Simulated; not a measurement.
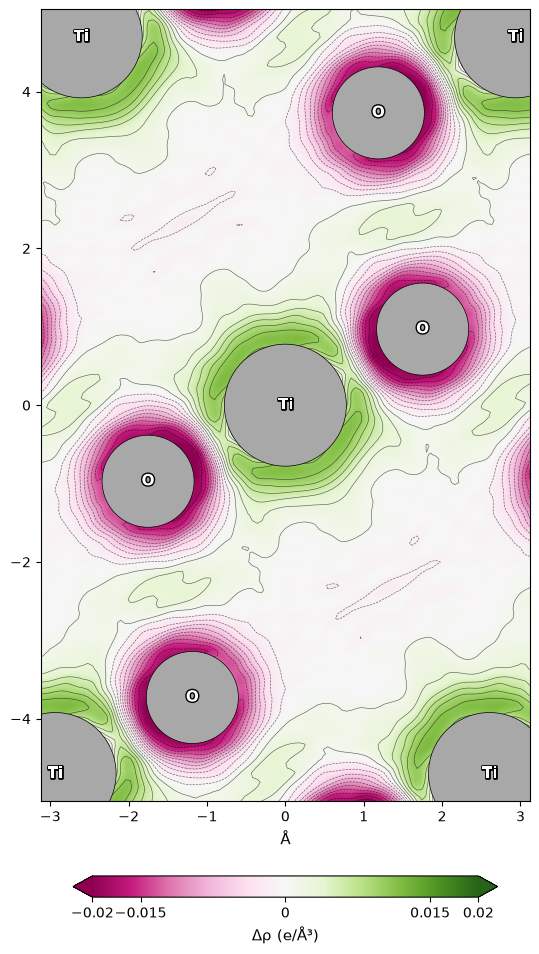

TiO2. Difference of the valence pseudo-densities of two functionals at the same geometry, on the (001) plane of the calculation cell: one of PBE and r2SCAN less the other.

Space group I4₁/amd; a structure taken from a database or generated by program, which may or may not match a known phase; computed without spin polarisation.

Both computed with an electronic-structure code (plane waves, PAW), on the same k-point mesh. Grey discs cover the atomic cores.

Q: Which was subtracted from which, and what does the map show?

A: It is PBE less r2SCAN. Against r2SCAN, PBE gives more density around Ti (+0.005 e/Å³ on average at 1.1 Å from the nucleus) and less density around O (−0.014 e/Å³ on average at 0.7 Å from the nucleus).

One of the runs behind this, the PBE cell relaxation, took 87 s (wall time) on one thread of Intel Xeon Platinum 8259CL (Skylake/Cascade Lake). Shared host; development build.
